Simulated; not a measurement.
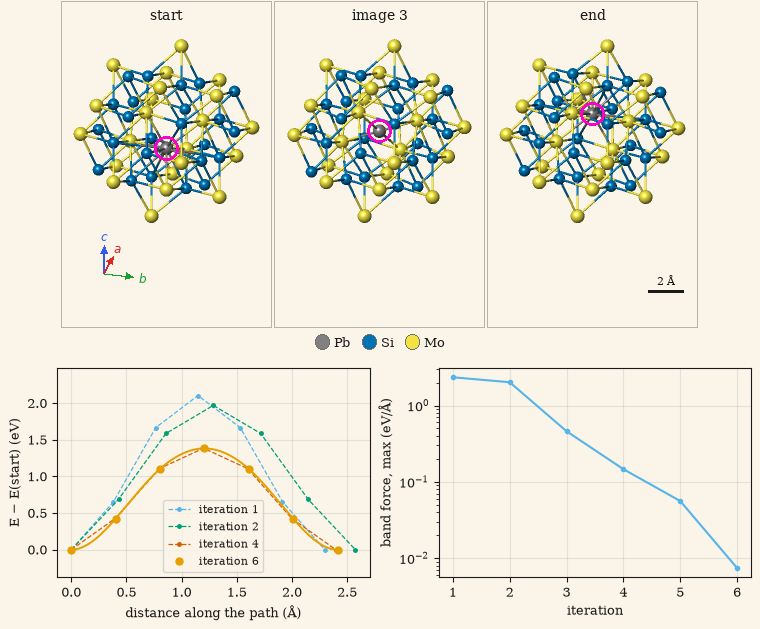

A nudged-elastic-band calculation for a defect cell of composition Si14Mo8Pb (23 atoms in the cell). Images are numbered from 0 (start) to 6 (end). The plot follows the band through its iterations. A ball-and-stick model of the atoms within 5.4 Å of the middle of the path, seen from a free direction. The moving atom is ringed, with any periodic copies. Bonds to atoms that aren't drawn are left out.

Method: DFT PBE, scalar-relativistic, plane waves, PAW. Run with plane-wave cutoff 420 eV; k-point mesh 4 × 4 × 3; Gaussian smearing 0.1 eV; 5 movable images; climbing image.

Q: Did the band converge, and can the barrier be trusted?

A: The run is converged, with reservations. The band converged in 6 iterations. The largest component of the band force went from 2.3 to 0.0075 eV/Å. The climbing image converged on the top of the path. Its curvatures weren't checked. The first iteration put the highest image at 2.10 eV. The two ends have the same energy, and the highest point, image 3, lies 1.38 eV above the start.

Limits of the set-up: the periodic images lie only 6.4 Å apart, so the values are limited by the cell's size.

Timing: the PBE path search behind this (23 atoms in its input) took 14 min of wall time on 4 threads of AMD EPYC 7R43 (Zen 3), with a peak memory of 4 GiB. Launch command: `dft run input.yaml --threads 4 --pin off --max-ram 10240MiB --backend cpu --events-out ev --progress --plain --runs-dir out`. The host was shared, and the program was a development build.
